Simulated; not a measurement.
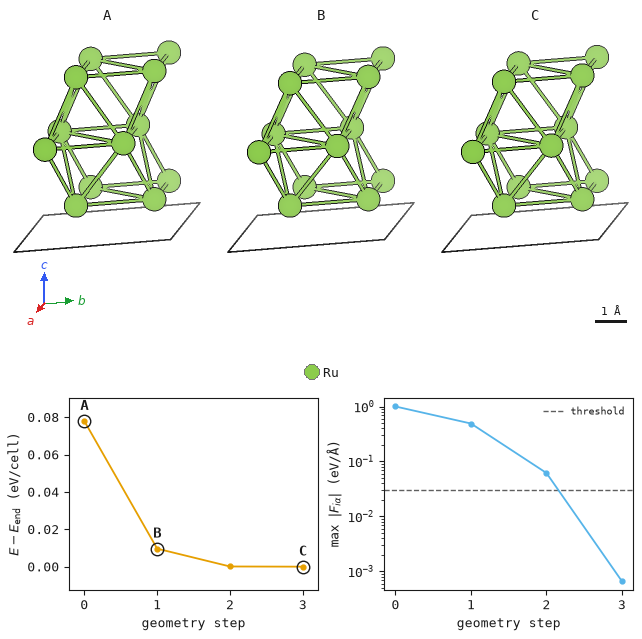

Frames of a constrained relaxation of a slab of composition Ru (cut from the P6_3/mmc phase), marked on the history of the run. A ball-and-stick model of the 2 × 2 repeat of the cell, outlined in the plane, without the vacuum, seen slightly off an axis.

Case: clean slab, lower half held. The slab is the (0 0 1) face of Ru. 1 atoms are held fixed.

All numbers below come from an electronic-structure code, DFT PBEsol, scalar-relativistic, plane waves, PAW.

Input
```yaml
crystal:
  lattice:
    - [2.6895239996, 0.0, 0.0]
    - [-1.3447619998, 2.3291961078, 0.0]
    - [0.0, 0.0, 21.2519209491]
  atoms:
    - { symbol: Ru, position: [0.3333333333, 0.6666666667, 0.3999638442] }
    - { symbol: Ru, position: [0.6666666667, 0.3333333333, 0.5] }
    - { symbol: Ru, position: [0.3333333333, 0.6666666667, 0.6000361558] }
basis:
  ecutwfc: 420
kpoints:
  mp_grid: { grid: [12, 12, 1] }
hamiltonian:
  xc: pbesol
scf:
  occupations: { method: gaussian, width: 0.1 }
output:
  forces: true
  eigenvalues: true
  write_density: true
  write_potential: true
  elf: true
  volumetric_format: npy
relax:
  adjacent_minimum: "off"
  f_tol: 0.03
  max_steps: 70
  constraints: [{ sites: [0] }]
efield:
  axis: 3
  dipole_correction: true
  ramp_width: 0.04
```

Launched with:
```bash
dft run input.yaml --threads 2 --pin off --max-ram 5120MiB --backend cpu --events-out ev --progress --plain --runs-dir out
```

Q: Describe the path.

A: The atom that moves furthest is Ru3 (0.15 Å along the normal (−c)). The cell stays as it was. Near-neighbour distances that change, for instance: Ru1–Ru2 2.633 → 2.573 Å. The energy falls by 77.9 meV per cell of the calculation in 3 geometry steps. Largest force component: 1 eV/Å at the start, 0.00066 eV/Å at the end. From step 0 to 1: Ru3 moves most (0.20 Å), energy −68.3 meV per cell of the calculation. From step 1 to 3: Ru3 moves most (0.05 Å), energy −9.6 meV per cell of the calculation.

```tsv
step	E − E(0), meV/atom	largest force component, eV/Å
0	0.00	1.0010
1	-22.77	0.4900
2	-25.95	0.0617
3	-25.98	0.0007
```
